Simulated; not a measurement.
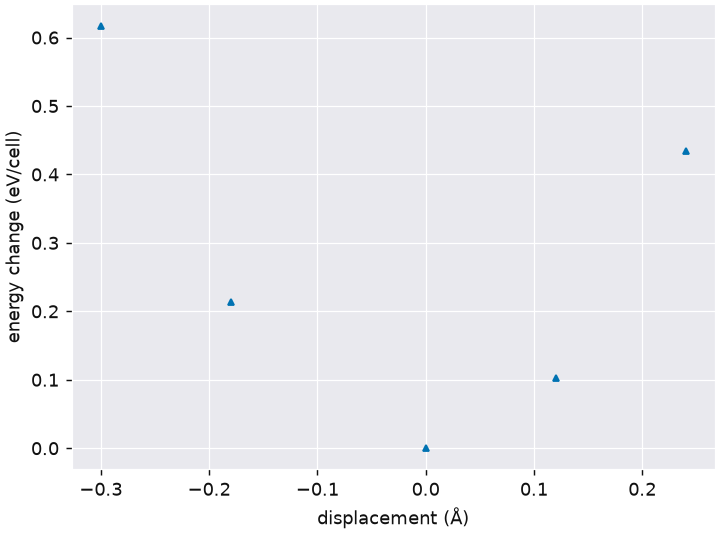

The figure shows the energy change against displacement for TiO₂, space group I4_1/amd (No. 141).

Structure:
```xyz
6
Lattice="-1.9089 1.9089 4.8884 1.9089 -1.9089 4.8884 1.9089 1.9089 -4.8884" Properties=species:S:1:pos:R:3 pbc="T T T"
Ti    0.0000    0.0000    0.0000
Ti    0.0000    1.9089    2.4442
O     0.0000    0.0000    2.0069
O     0.0000    1.9089    4.4511
O     0.0000    1.9089    0.4372
O     0.0000    0.0000    7.7698
```

Calculation: one atom of a crystal moved along a line, all else fixed, by plane-wave density functional theory with PAW datasets, free energies less that of the undisturbed cell, pressure positive in compression; scalar-relativistic. Level: PBE+U, no spin polarisation.

| setting | value |
| --- | --- |
| wave cutoff | 420 eV |
| k mesh | 8×8×8 |
| occupations | Gaussian |
| smearing width | 0.05 eV |
| k shift | (0, 0, 0) (mesh steps) |
| start | relaxed |
| moved atom | 3 |
| direction | (0, −0.7724, −0.6351) (Cartesian unit vector) |

From this curve and the settings, what does the calculation give for the force along the direction (sum over moved atoms), pressure and gap on the k mesh at the same points?

The force along the direction (sum over moved atoms) falls from 4.47 eV/Å at displacement −0.30 Å to −3.83 eV/Å at 0.24 Å, and changes sign near 0.00 Å. The pressure goes from 3.626 GPa at displacement −0.30 Å to 5.079 GPa at 0.24 Å, not monotonically, with a low of 0.006 GPa at 0.00 Å. The gap on the k mesh stays open and runs from 2.456 eV at displacement −0.30 Å to 2.767 eV at 0.24 Å.

```
displacement (Å)  force along the direction (sum over moved atoms) (eV/Å)  pressure (GPa)  gap on the k mesh (eV)
           -0.30                                                     4.47           3.626                   2.456
           -0.18                                                     2.40           0.657                   2.518
            0.00                                                     0.00           0.006                   2.646
            0.12                                                    -1.75           1.764                   2.722
            0.24                                                    -3.83           5.079                   2.767
```

Run times: 5 of the runs behind this (PBE+U single point; inputs of 6 atoms) took 9.7 to 63 s of wall time each (median 46 s), on one thread of Arm Neoverse V2. Launch command: `dft run input.yaml --threads 1 --pin off --max-ram 2560MiB --backend cpu --events-out ev --progress --plain --runs-dir out`. The hosts were shared with other jobs. The program was a development build.
